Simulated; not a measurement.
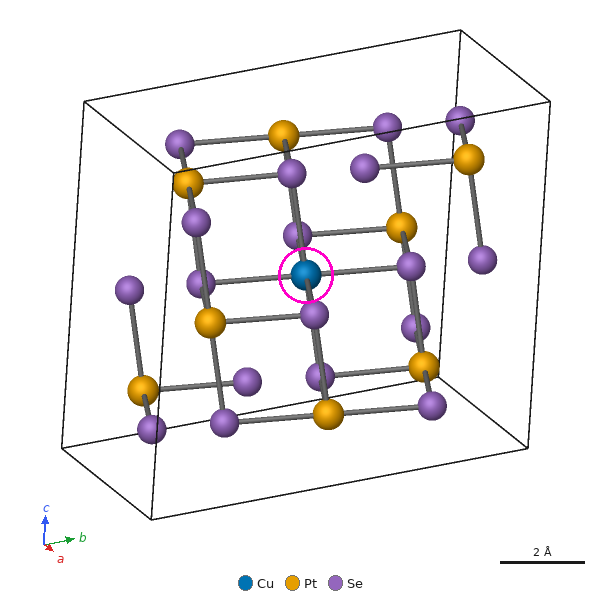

Ball-and-stick representation of a periodic structure, projected slightly off an axis. Lines trace the edges of the supercell. The host is PtSe$_{2}$, in a cell of 27 sites, and the cell carries a charge of -1. A ring marks the defect's site.

What kind of defect was put in?

Copper on a platinum site (a substitutional impurity). It is bonded to six Se in a distorted octahedral arrangement at about 2.6 Å.

Computational set-up: DFT PBE, scalar-relativistic, plane waves, PAW, plane waves up to 420 eV, k-mesh 2×2×2, Gaussian smearing of 0.01 eV, collinear spins.

Does the calculation give a net moment?

Yes, a net moment of 2.0 μB per cell in this solution.

The atoms were relaxed in the host's cell with DFT PBE, scalar-relativistic, plane waves, PAW.

Time and hardware: the PBE relaxation behind this (27 atoms in its input) needed 2.3 min (wall time) on 4 threads of virtual AMD Turin (Zen 5), with a peak memory of 4.1 GiB. The machine was shared, so the time is rough. The program was a development build.
